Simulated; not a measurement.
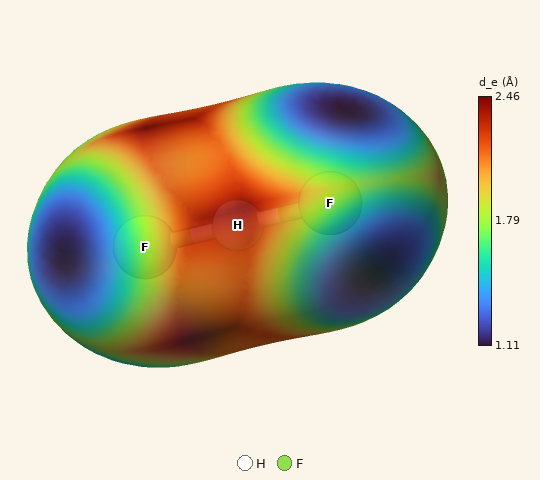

Hirshfeld surface computed for one HF$_{2}$ unit (covalently bonded non-metal atoms) in NaHF2 (R-3m), coloured by d_e.

The surface is where the fragment's share of the procrystal density (the sum of the densities of spherically averaged neutral Hartree-Fock atoms) equals one half. d_i and d_e are the distances from the surface to the nearest nucleus inside and outside. X–H bonds are as in the structure, not normalised.

Origin of the cell: the end point of a relaxation with DFT PBE, scalar-relativistic, plane waves, PAW.

Space group R-3m:H (No. 166). a = 3.532 Å, b = 3.532 Å, c = 13.875 Å, α = 90.00°, β = 90.00°, γ = 120.00°
| atom | site | symmetry | x | y | z |
| --- | --- | --- | --- | --- | --- |
| Na | 3a | -3m | 0.0000 | 0.0000 | 0.0000 |
| H | 3b | -3m | 0.3333 | 0.6667 | 0.1667 |
| F | 6c | 3m | 0.3333 | 0.6667 | 0.2493 |

> What is the shortest distance from the fragment to an atom outside it?

F–Na, 2.35 Å.

> How is the surface shared among contacts (nearest atom inside ··· nearest atom outside)?

F···Na 75 %, H···H 16 %, H···Na 7.7 %, F···F 1.0 %. The surface faces 12 neighbours with more than 2 % of its area each: 6 H + 6 Na.

> Give the size and shape of the surface.

It encloses about 24.6 Å³, has an area of about 43 Å² and a globularity of 0.95 (1 for a sphere).

Time and hardware: the PBE cell relaxation behind this (4 atoms in its input) took 66 s on one thread of AMD EPYC 7R43 (Zen 3). Command: `dft run input.yaml --threads 1 --pin off --max-ram 2048MiB --backend cpu --events-out ev --progress --plain --runs-dir out`. The host was shared with other jobs. The program was a development build.
